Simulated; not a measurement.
# LiAlO2: a listed cell, distorted in several ways

A set of self-consistent runs on LiAlO2 under further strains and shifts, distortions that keep the symmetry, to map its energy surface near the listed cell.

Method: DFT PBE, scalar-relativistic, plane waves, PAW.

**1. The starting structure**

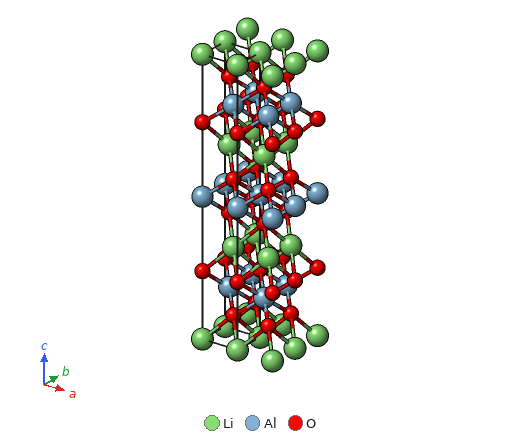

Start, viewed slightly off an axis; lithium green, aluminium light blue, oxygen red. 2×2×1 cells are drawn. Atoms on the faces are drawn again on the opposite ones. The cell drawn here is the conventional one.

Coordinates:

```cif
data_structure
_symmetry_space_group_name_H-M 'R-3m:H'
_symmetry_Int_Tables_number 166
_cell_length_a 2.7932
_cell_length_b 2.7932
_cell_length_c 14.1170
_cell_angle_alpha 90.000
_cell_angle_beta 90.000
_cell_angle_gamma 120.000
_cell_volume 95.39
loop_
_atom_site_label
_atom_site_type_symbol
_atom_site_symmetry_multiplicity
_atom_site_Wyckoff_symbol
_atom_site_fract_x
_atom_site_fract_y
_atom_site_fract_z
_atom_site_occupancy
Li1 Li 3 a 0.00000 0.00000 0.00000 1
Al1 Al 3 b 0.66667 0.33333 0.83333 1
O1 O 6 c 0.33333 0.66667 0.90527 1
```

The structure comes from the Materials Project (structure only).

**2. A distortion that keeps the symmetry**

What differs from the listed cell: strain xx, yy, zz, yz, xz, xy = -2.7, -2.7, -5.7, +0.0, +0.0, +0.0 %; atoms moved by 0.25 Å root mean square, at most 0.35 Å.

input.yaml reads:

```yaml
crystal:
  lattice:
    - [1.3585162111, 0.7843397002, 4.4361291345]
    - [-1.3585162111, 0.7843397002, 4.4361291345]
    - [0.0, -1.5686794003, 4.4361291345]
  atoms:
    - { symbol: Li, position: [0.0, 0.0, 0.0] }
    - { symbol: Al, position: [0.5, 0.5, 0.5] }
    - { symbol: O, position: [0.2135622242, 0.2135622242, 0.2135622242] }
    - { symbol: O, position: [0.7864377758, 0.7864377758, 0.7864377758] }
basis:
  ecutwfc: 420
kpoints:
  mp_grid: { grid: [9, 9, 9] }
hamiltonian:
  xc: pbe
scf:
  occupations: { method: gaussian, width: 0.02 }
output:
  forces: true
  stress: true
  eigenvalues: true
```

Started as:

```console
> dft run input.yaml --threads 1 --pin off --max-ram 1331MiB --backend cpu --events-out ev --progress --plain --runs-dir out
```

The program printed (excerpt; [...] marks lines left out):

```text
Warning: RAYON_NUM_THREADS=1 ignored (pool sized by the plan → 1); use --threads N
[...]
Pseudopotentials: kind: paw
Pseudopotential: Li, paw, valence charge 3, recommended cutoff 420 eV (normal), Li.paw
Pseudopotential: Al, paw, valence charge 3, recommended cutoff 420 eV (normal), Al.paw
Pseudopotential: O, paw, valence charge 6, recommended cutoff 420 eV (normal), O.paw
Functional definition: PBE
[...]
Crystal: 4 atoms, lattice volume = 28.361 Å³
Basis set: ecut = 420 eV, 555 PW (Γ), FFT grids on a1−a3, a2−a3, a3, exchange–correlation on 40×40×64 points (8 copies of the dense FFT grid, shifted against one another)
Bands: 13, of which v1, the nominal top of the filled ones, is band 9 counted from 1 (8 counted from 0)
Symmetry: 12 space group operations
Space group: R-3m (ITA 166), of the structure as read, at distance tolerance 3.0e-5 Å
k-points: 85 of 729
[...]
SCF iter   1: F=—  HF=-1877.391307 eV  |F-HF|=—  |Δ(HF+E_count)|=         —  Δρ=7.31e-3  dr2=1.34e-2  ethr=1.77e-3  ⟨swp⟩=6.1  Hψ=6968  notcnv=0
[...]
SCF iter   6: F=-1877.388552 eV  HF=-1877.388552 eV  |F-HF|=1.29e-9  |Δ(HF+E_count)|=   4.14e-8  Δρ=2.66e-6  dr2=1.17e-9  ethr=1.50e-10  ⟨swp⟩=2.2  Hψ=3949  notcnv=0
[...]
SCF converged after 6 iterations
Free energy (F): -1877.388552 eV
[...]
E sigma→0 (E₀):  -1877.388552 eV
Fermi energy:    11.847281 eV
[...]
--- Forces (eV/Å), atoms counted from 1 ---
  atom   1  Li    -0.00000000    -0.00000000     0.00000000
  atom   2  Al     0.00000000     0.00000000     0.00000000
  atom   3  O      0.00000000     0.00000000    13.98594118
  atom   4  O      0.00000000    -0.00000000   -13.98594118
[...]
--- Stress (GPa, compression-positive) ---
      121.148378       0.000000       0.000000
        0.000000     121.148378      -0.000000
        0.000000      -0.000000      90.964328
  P = ⅓ Tr σ = 111.0870 GPa (1110.870 kbar)
--- Band table (eV; the first three rows and the last of 85) ---
  k-point 0: bands = ["-35.7753", "-12.9996", "-7.4114", "3.7612", "5.0909", "5.0909", "7.3126", "8.0845", "8.0845", "14.6198", "18.6795", "22.9025", "24.6523"]
[...]
```

Run time: 3.8 s. Hardware: 1 thread of an Arm CPU, shared host; peak memory 0.3 GiB.

**3. Variant: xc_grid 4**

input.yaml: that of step 2 with these lines changed.

```diff
@@ -12,2 +12,3 @@
   ecutwfc: 420
+  xc_grid: 4
 kpoints:
@@ -20,3 +21,3 @@
   forces: true
+  eigenvalues: true
   stress: true
-  eigenvalues: true
```

Started as:

```console
> dft run input.yaml --threads 1 --pin off --max-ram 1331MiB --backend cpu --events-out ev --progress --plain --runs-dir out
```

The program printed (excerpt; [...] marks lines left out):

```text
Warning: RAYON_NUM_THREADS=1 ignored (pool sized by the plan → 1); use --threads N
[...]
[... 5 set-up lines as earlier in the session ...]
[...]
Crystal: 4 atoms, lattice volume = 28.361 Å³
Basis set: ecut = 420 eV, 555 PW (Γ), FFT grids on a1−a3, a2−a3, a3, exchange–correlation on 80×80×128 points (64 copies of the dense FFT grid, shifted against one another)
Bands: 13, of which v1, the nominal top of the filled ones, is band 9 counted from 1 (8 counted from 0)
[... 2 set-up lines as earlier in the session ...]
k-points: 85 of 729
[...]
SCF iter   6: F=-1877.388568 eV  HF=-1877.388568 eV  |F-HF|=1.23e-9  |Δ(HF+E_count)|=   3.91e-8  Δρ=2.65e-6  dr2=1.19e-9  ethr=1.52e-10  ⟨swp⟩=2.2  Hψ=3948  notcnv=0
[...]
SCF converged after 6 iterations
Free energy (F): -1877.388568 eV
[...]
E sigma→0 (E₀):  -1877.388568 eV
Fermi energy:    11.847282 eV
[...]
--- Forces (eV/Å), atoms counted from 1 ---
  atom   1  Li    -0.00000000     0.00000000    -0.00000000
  atom   2  Al    -0.00000000     0.00000000    -0.00000000
  atom   3  O      0.00000000     0.00000000    13.98591399
  atom   4  O      0.00000000    -0.00000000   -13.98591399
[...]
--- Stress (GPa, compression-positive) ---
      121.148254       0.000000       0.000000
        0.000000     121.148254      -0.000000
        0.000000      -0.000000      90.964231
  P = ⅓ Tr σ = 111.0869 GPa (1110.869 kbar)
--- Band table (eV; the first three rows and the last of 85) ---
  k-point 0: bands = ["-35.7753", "-12.9996", "-7.4114", "3.7612", "5.0909", "5.0909", "7.3126", "8.0845", "8.0845", "14.6198", "18.6795", "22.9025", "24.6523"]
[...]
```

Run time: 4.2 s. Hardware: 1 thread of an Arm CPU, shared host; peak memory 0.34 GiB.

```
    run     ending  energy change  pressure (GPa)  gap (eV)  force (eV/Å)  cycles   time
 step 2  converged              0           111.1      5.55         13.99       6  3.8 s
variant  converged   0.0 meV/atom           111.1      5.55         13.99       6  4.2 s
```

Changing the numerical grids leaves the energy as it was (0.0 meV/atom).

**4. A distortion that keeps the symmetry**

What differs from the listed cell: strain xx, yy, zz, yz, xz, xy = +1.0, +1.0, +4.0, +0.0, +0.0, +0.0 %; atoms moved by 0.06 Å root mean square, at most 0.08 Å.

input.yaml reads:

```yaml
crystal:
  lattice:
    - [1.4099954729, 0.8140612658, 4.8919203217]
    - [-1.4099954729, 0.8140612658, 4.8919203217]
    - [0.0, -1.6281225316, 4.8919203217]
  atoms:
    - { symbol: Li, position: [0.0, 0.0, 0.0] }
    - { symbol: Al, position: [0.5, 0.5, 0.5] }
    - { symbol: O, position: [0.244617399, 0.244617399, 0.244617399] }
    - { symbol: O, position: [0.755382601, 0.755382601, 0.755382601] }
basis:
  ecutwfc: 420
kpoints:
  mp_grid: { grid: [9, 9, 9] }
hamiltonian:
  xc: pbe
scf:
  occupations: { method: gaussian, width: 0.02 }
output:
  forces: true
  stress: true
  eigenvalues: true
  populations: true
```

Started as:

```console
> dft run input.yaml --threads 1 --pin off --max-ram 1331MiB --backend cpu --events-out ev --progress --plain --runs-dir out
```

The program printed (excerpt; [...] marks lines left out):

```text
Warning: RAYON_NUM_THREADS=1 ignored (pool sized by the plan → 1); use --threads N
[...]
[... 5 set-up lines as earlier in the session ...]
[...]
Crystal: 4 atoms, lattice volume = 33.690 Å³
Basis set: ecut = 420 eV, 665 PW (Γ), FFT grids on a1−a3, a2−a3, a3, exchange–correlation on 40×40×72 points (8 copies of the dense FFT grid, shifted against one another)
Bands: 13, of which v1, the nominal top of the filled ones, is band 9 counted from 1 (8 counted from 0)
[... 1 set-up line as earlier in the session ...]
Space group: R-3m (ITA 166), of the structure as read, at distance tolerance 3.2e-5 Å
k-points: 85 of 729
[...]
SCF converged after 6 iterations
Free energy (F): -1882.687142 eV
[...]
E sigma→0 (E₀):  -1882.687142 eV
Fermi energy:    8.774241 eV
[...]
--- Forces (eV/Å), atoms counted from 1 ---
  atom   1  Li    -0.00000000     0.00000000     0.00000000
  atom   2  Al     0.00000000     0.00000000     0.00000000
  atom   3  O      0.00000000     0.00000000    -2.15761852
  atom   4  O      0.00000000    -0.00000000     2.15761852
[...]
--- Stress (GPa, compression-positive) ---
       -2.765836       0.000000       0.000000
        0.000000      -2.765836       0.000000
        0.000000       0.000000     -20.008113
  P = ⅓ Tr σ = -8.5133 GPa (-85.133 kbar)
--- Band table (eV; the first three rows and the last of 85) ---
  k-point 0: bands = ["-36.4258", "-12.1165", "-10.5767", "0.9016", "5.4552", "5.4552", "5.6612", "6.0193", "6.0193", "11.5291", "14.0696", "19.6380", "21.2063"]
[...]
--- Löwdin populations: 4 sites ---
  site symbol       q [e]
     0     Li      2.2035
     1     Al      1.8755
     2      O      6.8847
     3      O      6.8847
  spilling = 0.008419 (of n_electrons = 18.000000)
```

It took 5.2 s on 1 thread of an Arm CPU, shared host; peak memory 0.31 GiB.

By site:

```
atom  Löwdin electrons
 Li1              2.20
 Al2              1.88
  O3              6.88
  O4              6.88
```

The Löwdin counts miss 0.15 of the 18 electrons, which the atomic orbitals do not span, so they are no charges.

**5. Changed: mp_grid.shift [0.5, 0.5, 0.5]**

input.yaml: that of step 4 with these lines changed.

```diff
@@ -13,3 +13,3 @@
 kpoints:
-  mp_grid: { grid: [9, 9, 9] }
+  mp_grid: { grid: [9, 9, 9], shift: [0.5, 0.5, 0.5] }
 hamiltonian:
@@ -20,4 +20,3 @@
   forces: true
+  eigenvalues: true
   stress: true
-  eigenvalues: true
-  populations: true
```

Started as:

```console
> dft run input.yaml --threads 1 --pin off --max-ram 1331MiB --backend cpu --events-out ev --progress --plain --runs-dir out
```

The program printed (excerpt; [...] marks lines left out):

```text
Warning: RAYON_NUM_THREADS=1 ignored (pool sized by the plan → 1); use --threads N
[...]
[... 5 set-up lines as earlier in the session ...]
[...]
Crystal: 4 atoms, lattice volume = 33.690 Å³
Basis set: ecut = 420 eV, 665 PW (Γ), FFT grids on a1−a3, a2−a3, a3, exchange–correlation on 40×40×72 points (8 copies of the dense FFT grid, shifted against one another)
Bands: 13, of which v1, the nominal top of the filled ones, is band 9 counted from 1 (8 counted from 0)
[... 2 set-up lines as earlier in the session ...]
k-points: 85 of 729
[...]
SCF iter   6: F=-1882.687129 eV  HF=-1882.687129 eV  |F-HF|=2.36e-11  |Δ(HF+E_count)|=   9.82e-9  Δρ=4.68e-7  dr2=4.62e-11  ethr=3.02e-11  ⟨swp⟩=1.5  Hψ=3232  notcnv=0
[...]
SCF converged after 6 iterations
Free energy (F): -1882.687129 eV
[...]
E sigma→0 (E₀):  -1882.687129 eV
Fermi energy:    8.789926 eV
[...]
--- Forces (eV/Å), atoms counted from 1 ---
  atom   1  Li    -0.00000000    -0.00000000     0.00000000
  atom   2  Al     0.00000000     0.00000000    -0.00000000
  atom   3  O      0.00000000     0.00000000    -2.15766685
  atom   4  O      0.00000000    -0.00000000     2.15766685
[...]
--- Stress (GPa, compression-positive) ---
       -2.765905       0.000000       0.000000
        0.000000      -2.765905       0.000000
        0.000000       0.000000     -20.008126
  P = ⅓ Tr σ = -8.5133 GPa (-85.133 kbar)
--- Band table (eV; the first three rows and the last of 85) ---
  k-point 0: bands = ["-36.4258", "-12.1131", "-10.5824", "0.9246", "5.4567", "5.4567", "5.6192", "6.0172", "6.0172", "11.5626", "14.0787", "19.6217", "21.2218"]
[...]
```

Wall time 4.2 s (1 thread of an Arm CPU, shared host); peak memory 0.31 GiB.

```
    run     ending  energy change  pressure (GPa)  gap (eV)  force (eV/Å)  cycles   time
 step 4  converged              0            -8.5      5.51          2.16       6  5.2 s
variant  converged   0.0 meV/atom            -8.5      5.55          2.16       6  4.2 s
```

Changing the k-point mesh moves the energy by 0.0 meV/atom, and the gap on the mesh goes from 5.51 to 5.55 eV. The energy is not variational in the mesh, so the sign tells nothing. A gap read on a mesh depends on which points the mesh holds, and a coarse mesh shifts the density too.

**6. A change within the space group**

The change: strain xx, yy, zz, yz, xz, xy = +1.4, +1.4, -7.6, +0.0, +0.0, +0.0 %; atoms moved by 0.06 Å root mean square, at most 0.08 Å.

input.yaml: that of step 4 with these lines changed.

```diff
@@ -2,5 +2,5 @@
   lattice:
-    - [1.4099954729, 0.8140612658, 4.8919203217]
-    - [-1.4099954729, 0.8140612658, 4.8919203217]
-    - [0.0, -1.6281225316, 4.8919203217]
+    - [1.4160567858, 0.8175607665, 4.3476625403]
+    - [-1.4160567858, 0.8175607665, 4.3476625403]
+    - [0.0, -1.635121533, 4.3476625403]
   atoms:
```

Started as:

```console
> dft run input.yaml --threads 1 --pin off --max-ram 1331MiB --backend cpu --events-out ev --progress --plain --runs-dir out
```

The program printed (excerpt; [...] marks lines left out):

```text
Warning: RAYON_NUM_THREADS=1 ignored (pool sized by the plan → 1); use --threads N
[...]
[... 5 set-up lines as earlier in the session ...]
[...]
Crystal: 4 atoms, lattice volume = 30.200 Å³
Basis set: ecut = 420 eV, 585 PW (Γ), FFT grids on a1−a3, a2−a3, a3, exchange–correlation on 40×40×64 points (8 copies of the dense FFT grid, shifted against one another)
Bands: 13, of which v1, the nominal top of the filled ones, is band 9 counted from 1 (8 counted from 0)
[... 1 set-up line as earlier in the session ...]
Space group: R-3m (ITA 166), of the structure as read, at distance tolerance 3.1e-5 Å
k-points: 85 of 729
[...]
SCF converged after 6 iterations
Free energy (F): -1882.669085 eV
[...]
E sigma→0 (E₀):  -1882.669085 eV
Fermi energy:    10.761709 eV
[...]
--- Forces (eV/Å), atoms counted from 1 ---
  atom   1  Li    -0.00000000     0.00000000     0.00000000
  atom   2  Al    -0.00000000     0.00000000     0.00000000
  atom   3  O      0.00000000    -0.00000000    -0.75801792
  atom   4  O      0.00000000     0.00000000     0.75801792
[...]
--- Stress (GPa, compression-positive) ---
        2.411259       0.000000      -0.000000
        0.000000       2.411259       0.000000
        0.000000       0.000000      23.369814
  P = ⅓ Tr σ = 9.3974 GPa (93.974 kbar)
--- Band table (eV; the first three rows and the last of 85) ---
  k-point 0: bands = ["-34.9908", "-11.4486", "-9.1984", "2.2688", "6.0420", "6.0420", "6.9529", "6.9529", "7.6289", "13.8946", "15.0284", "21.7683", "21.7683"]
[...]
--- Löwdin populations: 4 sites ---
  site symbol       q [e]
     0     Li      2.1804
     1     Al      1.8544
     2      O      6.9053
     3      O      6.9053
  spilling = 0.008595 (of n_electrons = 18.000000)
```

Wall time 4.8 s (1 thread of an Arm CPU, shared host); peak memory 0.31 GiB.

By site:

```
atom  Löwdin electrons
 Li1              2.18
 Al2              1.85
  O3              6.91
  O4              6.91
```

The Löwdin counts miss 0.15 of the 18 electrons, which the atomic orbitals do not span, so they are no charges.

**7. A change within the space group**

The change: strain xx, yy, zz, yz, xz, xy = -1.9, -1.9, +1.1, +0.0, +0.0, +0.0 %; atoms moved by 0.25 Å root mean square, at most 0.35 Å.

input.yaml reads:

```yaml
crystal:
  lattice:
    - [1.370289683, 0.7911371174, 4.7581381263]
    - [-1.370289683, 0.7911371174, 4.7581381263]
    - [0.0, -1.5822742347, 4.7581381263]
  atoms:
    - { symbol: Li, position: [0.0, 0.0, 0.0] }
    - { symbol: Al, position: [0.5, 0.5, 0.5] }
    - { symbol: O, position: [0.2135622242, 0.2135622242, 0.2135622242] }
    - { symbol: O, position: [0.7864377758, 0.7864377758, 0.7864377758] }
basis:
  ecutwfc: 420
kpoints:
  mp_grid: { grid: [9, 9, 9] }
hamiltonian:
  xc: pbe
scf:
  occupations: { method: gaussian, width: 0.02 }
output:
  forces: true
  stress: true
  eigenvalues: true
```

Started as:

```console
> dft run input.yaml --threads 1 --pin off --max-ram 1331MiB --backend cpu --events-out ev --progress --plain --runs-dir out
```

The program printed (excerpt; [...] marks lines left out):

```text
Warning: RAYON_NUM_THREADS=1 ignored (pool sized by the plan → 1); use --threads N
[...]
[... 5 set-up lines as earlier in the session ...]
[...]
Crystal: 4 atoms, lattice volume = 30.949 Å³
Basis set: ecut = 420 eV, 609 PW (Γ), FFT grids on a1−a3, a2−a3, a3, exchange–correlation on 40×40×72 points (8 copies of the dense FFT grid, shifted against one another)
Bands: 13, of which v1, the nominal top of the filled ones, is band 9 counted from 1 (8 counted from 0)
[... 2 set-up lines as earlier in the session ...]
k-points: 85 of 729
[...]
SCF iter   6: F=-1878.707169 eV  HF=-1878.707169 eV  |F-HF|=5.87e-10  |Δ(HF+E_count)|=   2.52e-8  Δρ=1.70e-6  dr2=4.29e-10  ethr=8.12e-11  ⟨swp⟩=2.1  Hψ=3617  notcnv=0
[...]
SCF converged after 6 iterations
Free energy (F): -1878.707169 eV
[...]
E sigma→0 (E₀):  -1878.707169 eV
Fermi energy:    10.331631 eV
[...]
--- Forces (eV/Å), atoms counted from 1 ---
  atom   1  Li     0.00000000     0.00000000    -0.00000000
  atom   2  Al    -0.00000000    -0.00000000    -0.00000000
  atom   3  O      0.00000000     0.00000000    11.83091357
  atom   4  O      0.00000000    -0.00000000   -11.83091357
[...]
--- Stress (GPa, compression-positive) ---
       86.680076       0.000000       0.000000
        0.000000      86.680076      -0.000000
        0.000000      -0.000000      62.890110
  P = ⅓ Tr σ = 78.7501 GPa (787.501 kbar)
--- Band table (eV; the first three rows and the last of 85) ---
  k-point 0: bands = ["-37.1646", "-13.4353", "-8.5352", "2.8224", "4.5492", "4.5492", "6.3591", "7.0915", "7.0915", "12.7020", "17.1614", "20.4219", "23.7083"]
[...]
```

It took 4 s on 1 thread of an Arm CPU, shared host; peak memory 0.3 GiB.

**8. Changed: mp_grid.grid [3, 3, 3], pseudopotentials.kind nc, ecutwfc left out**

input.yaml: that of step 7 with these lines changed.

```diff
@@ -10,8 +10,7 @@
     - { symbol: O, position: [0.7864377758, 0.7864377758, 0.7864377758] }
-basis:
-  ecutwfc: 420
 kpoints:
-  mp_grid: { grid: [9, 9, 9] }
+  mp_grid: { grid: [3, 3, 3] }
 hamiltonian:
   xc: pbe
+  pseudopotentials: { kind: nc }
 scf:
@@ -20,3 +19,3 @@
   forces: true
+  eigenvalues: true
   stress: true
-  eigenvalues: true
```

Started as:

```console
> dft run input.yaml --threads 1 --pin off --max-ram 1331MiB --backend cpu --events-out ev --progress --plain --runs-dir out
```

The program printed (excerpt; [...] marks lines left out):

```text
Warning: RAYON_NUM_THREADS=1 ignored (pool sized by the plan → 1); use --threads N
[...]
Pseudopotentials: kind: nc
Pseudopotential: Li, nc, valence charge 3, recommended cutoff 1034.032677 eV (normal), Li.nc.paw
Pseudopotential: Al, nc, valence charge 3, recommended cutoff 544.227725 eV (normal), Al.nc.paw
Pseudopotential: O, nc, valence charge 6, recommended cutoff 1240 eV (normal), O.nc.paw
[... 1 set-up line as earlier in the session ...]
[...]
Crystal: 4 atoms, lattice volume = 30.949 Å³
Basis set: ecut = 1240 eV, 3063 PW (Γ), FFT grids on a1−a3, a2−a3, a3, exchange–correlation on 64×64×120 points (8 copies of the dense FFT grid, shifted against one another)
Bands: 13, of which v1, the nominal top of the filled ones, is band 9 counted from 1 (8 counted from 0)
[... 2 set-up lines as earlier in the session ...]
k-points: 6 of 27
[...]
SCF iter   8: F=-1294.229622 eV  HF=-1294.229622 eV  |F-HF|=3.40e-10  |Δ(HF+E_count)|=   3.30e-8  Δρ=1.91e-6  dr2=6.42e-10  ethr=1.33e-10  ⟨swp⟩=2.0  Hψ=282  notcnv=0
[...]
SCF converged after 8 iterations
Free energy (F): -1294.229622 eV
[...]
E sigma→0 (E₀):  -1294.229622 eV
Fermi energy:    10.140001 eV
[...]
--- Forces (eV/Å), atoms counted from 1 ---
  atom   1  Li    -0.00000000     0.00000000     0.00000000
  atom   2  Al     0.00000000     0.00000000     0.00000000
  atom   3  O      0.00000000     0.00000000    11.88385211
  atom   4  O      0.00000000    -0.00000000   -11.88385211
[...]
--- Stress (GPa, compression-positive) ---
       86.954224       0.000000       0.000000
        0.000000      86.954224      -0.000000
        0.000000      -0.000000      62.266266
  P = ⅓ Tr σ = 78.7249 GPa (787.249 kbar)
--- Band table (eV; the first three rows and the last of 6) ---
  k-point 0: bands = ["-37.2840", "-13.4965", "-8.5634", "2.7386", "4.4993", "4.4993", "6.3120", "7.0260", "7.0260", "12.5975", "17.0462", "20.3412", "23.5949"]
[...]
```

Wall time 2.4 s (1 thread of an Arm CPU, shared host); peak memory 0.25 GiB.

```
    run     ending   energy change  pressure (GPa)  gap (eV)  force (eV/Å)  cycles   time
 step 7  converged               -            78.8      4.74         11.83       6    4 s
variant  converged  not comparable            78.7      4.92         11.88       8  2.4 s
```

After a change of potentials the difference of the totals has no physical meaning; the gap on the mesh goes from 4.74 to 4.92 eV and the largest force goes from 11.83 to 11.88 eV/Å. The k-point mesh and cutoff changed too. Cost: 8 SCF cycles against 6, 2.4 s against 4 s.

**9. Summary of results**

```
step                                  case  energy (meV/atom)  pressure (GPa)  largest force (eV/Å)  gap on the mesh (eV)
                  listed cell, run earlier                  0             7.2                  0.31                  6.61
   2  a distortion that keeps the symmetry            +1379.6           111.1                 13.99                  5.55
   4  a distortion that keeps the symmetry              +54.9            -8.5                  2.16                  5.51
   6       a change within the space group              +59.4             9.4                  0.76                  6.27
   7       a change within the space group            +1049.9            78.8                 11.83                  4.74
```

Energies are counted from the listed cell, with the smearing taken to zero. 

In words: At the listed geometry the pressure is 7.2 GPa and the largest force 0.31 eV/Å: not this functional's equilibrium. The comparable points lie above the listed cell. The costliest is step 2, at 1380 meV/atom. Among the distorted cells of the listed formula and level the largest force, 13.99 eV/Å, comes in step 2, shared by 2 atoms. Among the distorted cells of the listed formula and level the gap runs from 4.74 eV to 6.27 eV.

The gaps are Kohn-Sham values of a semilocal functional, not quasiparticle or optical gaps. Such gaps usually fall short of the measured ones.
